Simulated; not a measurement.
System: Fe₂Si, space group I4/mmm (No. 139).

Structure:
```yaml
crystal:
  lattice:
    - [-1.34748, 1.34748, 4.45257]
    - [1.34748, -1.34748, 4.45257]
    - [1.34748, 1.34748, -4.45257]
  atoms:
    - { symbol: Fe, position: [0.33963, 0.33963, 0.00000] }
    - { symbol: Fe, position: [0.66037, 0.66037, 0.00000] }
    - { symbol: Si, position: [0.00000, 0.00000, 0.00000] }
```

Computed with an electronic-structure code: several magnetic starts of one crystal ranked at fixed atoms, signs over the magnetic atoms (u up, d down); plane-wave DFT of a periodic cell. Level: r2SCAN.

cell charge 0 e; exact exchange fraction 0; potentials PAW default; wave cutoff 500 eV; k mesh 22x22x22; occupation rule Gaussian; occupation width 0.1 eV.

Describe the result: the energy above the lowest of each magnetic start. The cases: non-magnetic; ferromagnetic.

Among these starts the lowest is ferromagnetic; non-magnetic is 217 meV/atom higher. The largest site moment, in μB, is 0.000 for non-magnetic and 1.913 for ferromagnetic. The final order is non-magnetic for non-magnetic and ferromagnetic for ferromagnetic.

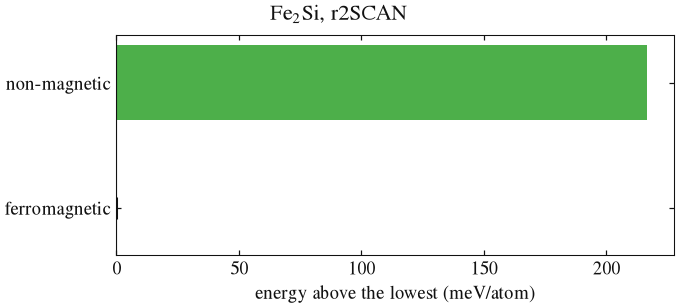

Keep in mind: not tested for a lower state; the state may not be the lowest.

Run times: of two timed runs behind this (r2SCAN single point; inputs of 3 atoms), the shorter took 35 s of wall time and the longer 2.4 min, on one thread of Intel Xeon 6975P-C (Granite Rapids). Launch command: `dft run input.yaml --threads 1 --pin off --max-ram 2560MiB --backend cpu --events-out ev --progress --plain --runs-dir out`. The hosts were shared with other jobs. The program was a development build.
